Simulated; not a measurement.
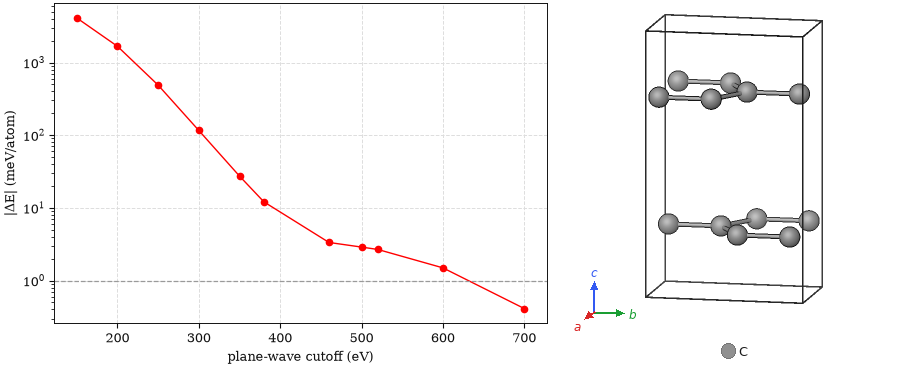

Beside the plot: the structure in its conventional cell.

One cell, run at 12 values of the plane-wave cutoff (density cutoff scaled with it).
- system: C (Cmme, 4 atoms in the cell)
- method: DFT r2SCAN, scalar-relativistic, plane waves, PAW; 18×18×6 k-mesh, Gaussian smearing of 0.1 eV
ΔE is the free energy less its value at the largest setting, 850 eV.
Dashed lines or grey bands mark the tolerance: 1 meV/atom.
Values: 150 eV, 200 eV, 250 eV, 300 eV, 350 eV, 380 eV, 460 eV, 500 eV, 520 eV, 600 eV, 700 eV and 850 eV.

What is enough for the free energy to 1 meV/atom?

Answer. The free energy is within 1 meV/atom of the largest setting's value from 700 eV on. It is off by 4100 meV/atom at 150 eV, 12 meV/atom at 380 eV and 1.5 meV/atom at 600 eV (always above it). The smaller bases give higher energies, which fall towards the limit as the basis grows.

Cost: 12 timed runs behind this (r2SCAN single point; inputs of 4 atoms) took 2.3 to 13 s of wall time each (median 5.2 s), on one thread of AMD EPYC 9R45 (Zen 5) or Intel Xeon 6975P-C (Granite Rapids). The hosts were shared with other jobs. The program was a development build.
